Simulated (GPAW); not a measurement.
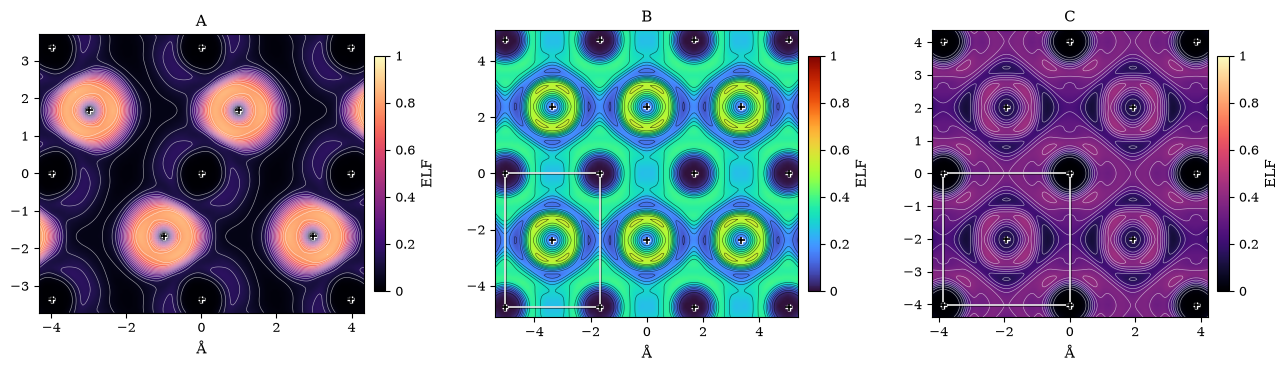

The ELF of 3 systems, each on a plane through atoms (crosses mark nuclei in the plane).

The calculation used Kohn-Sham DFT of a periodic cell, PBE, GPAW PAW data sets (gpaw-data 1.2.1) in GPAW 26.7.0.

System 1: CuO, the (011) plane of the conventional cell. Space group Cccm; a structure from a database of computed crystals, not necessarily the ambient phase; computed pressure about 3 GPa in this cell.

```
Cu O
1.0
     3.98194    0.00000    0.00000
     0.00000    4.30710    0.00000
     0.00000    0.00000    5.15593
Cu O
4 4
Direct
  0.25000 0.75000 0.50000
  0.75000 0.25000 0.50000
  0.25000 0.25000 0.00000
  0.75000 0.75000 0.00000
  0.00000 0.50000 0.75000
  0.50000 0.00000 0.75000
  0.00000 0.50000 0.25000
  0.50000 0.00000 0.25000
```

System 2: NbIr, the (110) plane of the conventional cell. Space group P4/mmm; computed pressure about 5 GPa in this cell.

```cif
data_structure
_symmetry_space_group_name_H-M 'P 1'
_symmetry_Int_Tables_number 1
_cell_length_a 2.8503
_cell_length_b 2.8503
_cell_length_c 3.8610
_cell_angle_alpha 90.000
_cell_angle_beta 90.000
_cell_angle_gamma 90.000
_cell_volume 31.37
loop_
_atom_site_label
_atom_site_type_symbol
_atom_site_fract_x
_atom_site_fract_y
_atom_site_fract_z
_atom_site_occupancy
Ir1 Ir 0.00000 0.00000 0.00000 1
Nb1 Nb 0.50000 0.50000 0.50000 1
```

System 3: ZrPt, the (101̄) plane of the conventional cell. Space group Pm-3m; a structure from a database of computed crystals, not necessarily the ambient phase.

```
Pt Zr
1.0
     3.36011    0.00000    0.00000
     0.00000    3.36011    0.00000
     0.00000    0.00000    3.36011
Pt Zr
1 1
Direct
  0.00000 0.00000 0.00000
  0.50000 0.50000 0.50000
```

Question: Match each panel to its system.

Answer: Panel A is system 1, CuO: the plane holds Cu and O. Cu–O (1.95 Å): the ELF peaks at about 0.85 in the valence shell of O, 0.6 Å from its nucleus, and is about 0.20 at the midpoint: no shared electron pair shows on this line. Panel B is system 3, ZrPt: the plane holds Pt and Zr. Zr–Pt (2.91 Å): the ELF is about 0.30 at the midpoint; no shared electron pair shows on this line. Panel C is system 2, NbIr: the plane holds Ir and Nb. Nb–Ir (2.79 Å): the ELF is about 0.30 at the midpoint.

Wall time of the runs: PBE band structure (2 atoms), 80 s; PBE single point (2 runs, 2 to 4 atoms), 22 s to 3 min each. They ran on one thread of Arm Neoverse V1. Each time covers all that its run computed. The hosts were shared with other jobs, which can slow a run.
